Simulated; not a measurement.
# Calculations on MoS2 and related structures

**1. Relaxation**

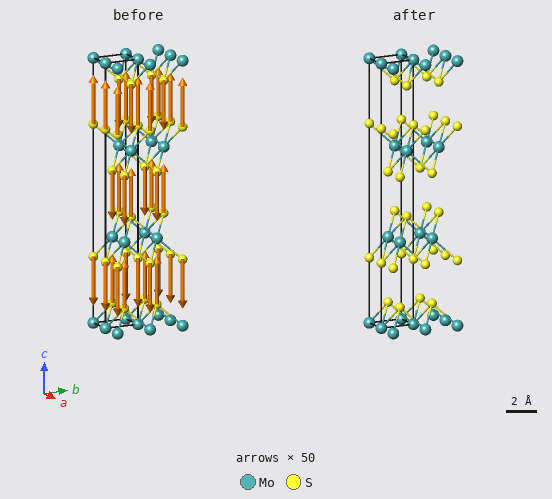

The structure of crystalline MoS2 (set up in R-3m) (coarse preliminary run) before (left) and after (right) a relaxation, at one scale. The orange arrows give the displacements (the part carried along by the change of the cell is left out), 50 times their true length.

The picture is a ball-and-stick view of the conventional cell (3 times the calculation's cell), repeated 2 × 2 × 1 with one cell outlined, seen slightly off an axis. Lengths and directions refer to the drawn axes.

Method: DFT PBEsol, scalar-relativistic, plane waves, PAW. Settings: plane-wave cutoff 420 eV; k-point mesh 6 × 6 × 6; occupations gaussian; smearing width 0.1 eV; no spin polarisation; cell and atoms relaxed; force threshold 0.05 eV/Å; at most 80 steps.

**Summarise the run.**

After 2 accepted moves (3 points after the start) the energy has fallen by 43.3 meV per cell of the calculation. The largest force component goes from 0.71 to 0.018 eV/Å. The pressure goes from 2.85 to −0.06 GPa. At 1 point the geometry stayed and the basis and grid were re-selected for the new cell (energy shift of 0.1 meV per cell of the calculation at most each time). The largest moves relative to the cell, 0.068 Å, are those of S atoms. Mo stays in place. The drawn cell changes as follows: a = b 3.171 → 3.128 Å (−1.3 %), c 18.345 → 18.310 Å (−0.2 %); the volume changes by −2.9 %. Some distances before and after: Mo–S 2.385 → 2.409 Å. Among the angles between lasting bonds that change: S–Mo–S 83.3° → 81.0°, S–Mo–S 96.7° → 99.0°, Mo–S–Mo 83.3° → 81.0°. The space group stays R-3m (No. 166).

**2. Relaxation**

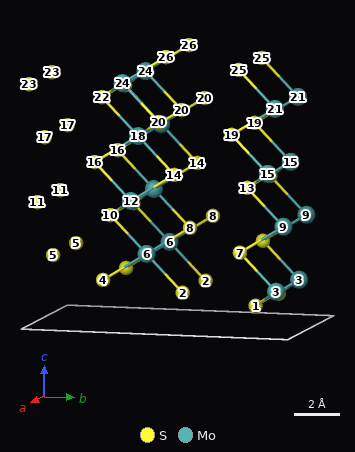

This is the input geometry for a relaxation of a slab of composition Mo₄S₉ (cut from the R-3m phase). A ball-and-stick model of the 2 × 1 repeat of the cell, outlined in the plane, without the vacuum (origin shifted), seen slightly off an axis.

Case: (0 2 1) slab, atoms relaxed. The slab is the (0 2 1) face of MoS2.

Method: DFT PBEsol, scalar-relativistic, plane waves, PAW.

The input:
```yaml
crystal:
  lattice:
    - [3.1204068984, 0.0, 0.0]
    - [-1.5602034492, 12.2053355685, 0.0]
    - [0.0, 0.0, 26.4654146161]
  atoms:
    - { symbol: S, position: [0.1832290337, 0.3664580675, 0.283388721] }
    - { symbol: S, position: [0.5626858631, 0.1253717262, 0.3092899437] }
    - { symbol: Mo, position: [0.7459148968, 0.4918297937, 0.3217969158] }
    - { symbol: S, position: [0.9291439306, 0.8582878612, 0.334303888] }
    - { symbol: S, position: [0.3086007599, 0.6172015199, 0.3602051106] }
    - { symbol: Mo, position: [0.4918297937, 0.9836595874, 0.3727120827] }
    - { symbol: S, position: [0.6750588274, 0.3501176549, 0.3852190549] }
    - { symbol: S, position: [0.0545156568, 0.1090313136, 0.4111202775] }
    - { symbol: Mo, position: [0.2377446905, 0.4754893811, 0.4236272496] }
    - { symbol: S, position: [0.4209737243, 0.8419474486, 0.4361342218] }
    - { symbol: S, position: [0.8004305536, 0.6008611073, 0.4620354444] }
    - { symbol: Mo, position: [0.9836595874, 0.9673191748, 0.4745424165] }
    - { symbol: S, position: [0.1668886211, 0.3337772423, 0.4870493887] }
    - { symbol: S, position: [0.5463454505, 0.092690901, 0.5129506113] }
    - { symbol: Mo, position: [0.7295744842, 0.4591489685, 0.5254575835] }
    - { symbol: S, position: [0.912803518, 0.8256070359, 0.5379645556] }
    - { symbol: S, position: [0.2922603473, 0.5845206947, 0.5638657782] }
    - { symbol: Mo, position: [0.4754893811, 0.9509787621, 0.5763727504] }
    - { symbol: S, position: [0.6587184148, 0.3174368296, 0.5888797225] }
    - { symbol: S, position: [0.0381752442, 0.0763504883, 0.6147809451] }
    - { symbol: Mo, position: [0.2214042779, 0.4428085558, 0.6272879173] }
    - { symbol: S, position: [0.4046333117, 0.8092666233, 0.6397948894] }
    - { symbol: S, position: [0.784090141, 0.568180282, 0.665696112] }
    - { symbol: Mo, position: [0.9673191748, 0.9346383495, 0.6782030842] }
    - { symbol: S, position: [0.1505482085, 0.301096417, 0.6907100563] }
    - { symbol: S, position: [0.5300050379, 0.0600100757, 0.716611279] }
basis:
  ecutwfc: 420
kpoints:
  mp_grid: { grid: [11, 3, 1] }
hamiltonian:
  xc: pbesol
scf:
  occupations: { method: gaussian, width: 0.1 }
output:
  forces: true
  eigenvalues: true
  write_density: true
  write_potential: true
  elf: true
  volumetric_format: npy
relax:
  adjacent_minimum: "off"
  f_tol: 0.02
  max_steps: 60
efield:
  axis: 3
  dipole_correction: true
  ramp_width: 0.04
```

Launched with:
```bash
dft run input.yaml --threads 4 --pin off --max-ram 10240MiB --backend cpu --events-out ev --progress --plain --runs-dir out
```

Question: Predict the outcome.

Answer: The largest moves relative to the structure's centre, 0.98 Å, are those of S1 and S26. S26 goes at 48° to the normal (+c side). By element the largest moves are S 0.98 Å, Mo 0.44 Å. The cell stays as it was. Among the contacts that change: Mo6–S10 2.410 → 2.746 Å, Mo12–Mo18 3.120 → 2.834 Å, Mo21–S25 2.410 → 2.126 Å, Mo3–S7 2.410 → 2.247 Å. Among the angles between lasting bonds that change: S1–Mo3–S5 180.0° → 146.7°, S1–Mo3–S7 80.7° → 108.5°, Mo6–S8–Mo12 80.7° → 103.7°. Over 11 geometry steps the energy falls by 4.286 eV per cell of the calculation. The largest force component goes from 3.1 to 0.0055 eV/Å. The run took 19 min on 4 threads of AMD EPYC 7R43 64-Core Processor (Zen 3), on a shared host, peak memory 3.9 GiB.

Step by step:

```json
{"step": "0", "E − E(0), meV/atom": "0.00", "largest force component, eV/Å": "3.1295"}
{"step": "1", "E − E(0), meV/atom": "-65.33", "largest force component, eV/Å": "1.0633"}
{"step": "2", "E − E(0), meV/atom": "-96.50", "largest force component, eV/Å": "1.1299"}
{"step": "3", "E − E(0), meV/atom": "-130.89", "largest force component, eV/Å": "1.2309"}
{"step": "4", "E − E(0), meV/atom": "-153.90", "largest force component, eV/Å": "0.8075"}
{"step": "5", "E − E(0), meV/atom": "-161.25", "largest force component, eV/Å": "0.4541"}
{"step": "6", "E − E(0), meV/atom": "-163.98", "largest force component, eV/Å": "0.2205"}
{"step": "7", "E − E(0), meV/atom": "-164.53", "largest force component, eV/Å": "0.0851"}
{"step": "8", "E − E(0), meV/atom": "-164.74", "largest force component, eV/Å": "0.0375"}
{"step": "9", "E − E(0), meV/atom": "-164.79", "largest force component, eV/Å": "0.0473"}
{"step": "10", "E − E(0), meV/atom": "-164.82", "largest force component, eV/Å": "0.0228"}
{"step": "11", "E − E(0), meV/atom": "-164.84", "largest force component, eV/Å": "0.0055"}
```

After the run, drawn alike:

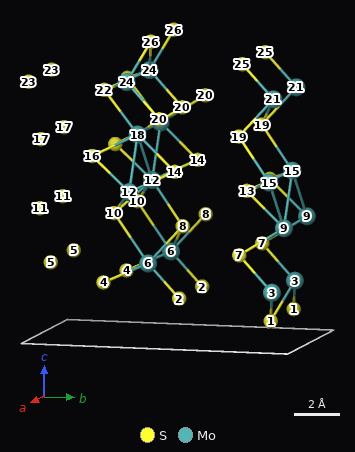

**3. A change**

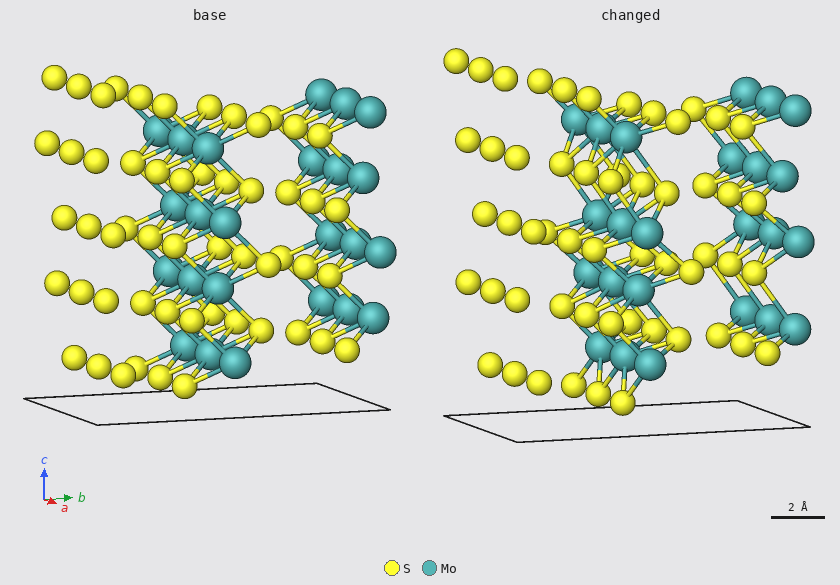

Left: a (0 2 1) slab of MoS2 as cut from the relaxed bulk. Right: the same structure after one change, at the same scale. Style: ball-and-stick. Shown: the 3 × 1 repeat of the cell, outlined in the plane, without the vacuum, slightly off an axis.

Theory: DFT PBEsol, scalar-relativistic, plane waves, PAW. Settings: plane-wave cutoff 420 eV; occupations gaussian; smearing width 0.1 eV; no spin polarisation. The k-mesh is chosen for each cell (11×3×25, 11×3×1).

The atoms of the slab are relaxed at the bulk's in-plane cell.

And its effect?

The slab isn't stoichiometric; relaxing it gains 0.904 J/m². The top spacing, between the S and S planes, goes from 0.69 to 1.07 Å (+56.6 %), the bottom one (S to S) from 0.69 to 1.07 Å (+56.6 %). The lattice vectors keep their values. The largest moves relative to the structure's centre, 0.98 Å, are those of S atoms. By element the largest moves are S 0.98 Å, Mo 0.44 Å. Among the bonded contacts that change: Mo–S 2.410 → 2.126 to 2.746 Å.
